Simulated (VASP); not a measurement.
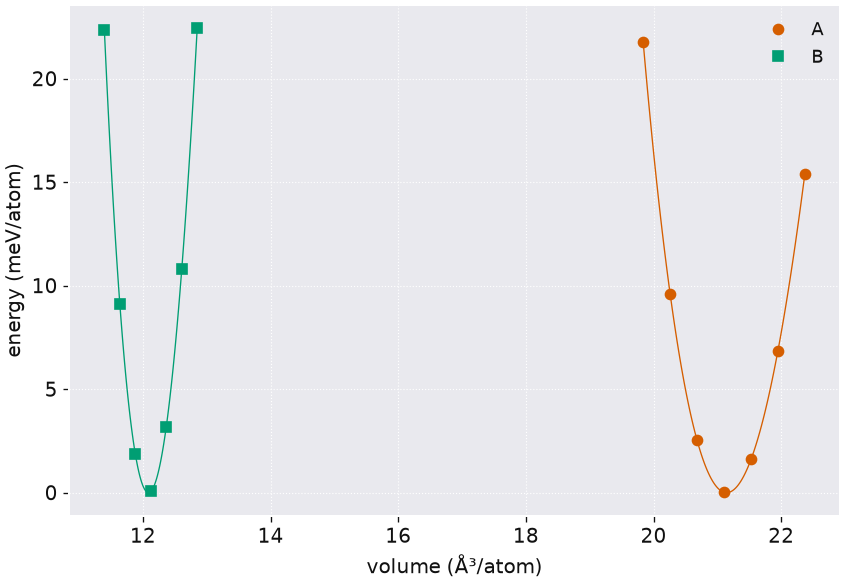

The figure compares two calculations of the energy against volume, each curve from its own zero. The first is for YB₂, space group P6/mmm (No. 191).

The cell holds 3 atoms.

Calculation (VASP 6.6.1): plane-wave DFT, no spin polarisation; energies at scaled volumes of the given cell, shape and fractions fixed, counted from the fit's minimum, third-order Birch-Murnaghan fit. Level: PBE.

- k mesh: 9×9×7
- occupations: Fermi–Dirac
- smearing width: 0.05 eV
- potentials: VASP PAW PBE potentials, recommended
- wave cutoff: 520 eV

In the second, B is replaced by Ga on all its sites, which gives YGa₂ in the same structure. The second calculation uses k mesh 7×7×7.

> Which of A and B is the second calculation, and what did the change do?

A. The equilibrium volume rises from 12.09 to 21.14 Å³/atom (+75 %) and the bulk modulus falls from 165 to 77 GPa (−53 %).

For both, limits of the calculation: the atomic fractions, and in a volume scan the shape, are frozen while scaling, which makes layered, chain and framework solids too stiff.

V0 and the bulk modulus come from third-order Birch–Murnaghan fits.

Wall times with 3 atoms in the input: PBE equation of state (14 runs), 31 s to 6.2 min each; PBE single point (2 runs), 46 to 60 s each. They ran on one MPI rank of AMD EPYC 7R43 (Zen 3) or Intel Xeon Platinum 8559C (Emerald Rapids). The times give a sense of scale, and aren't a controlled comparison. The hosts were shared with other jobs, which can slow a run.
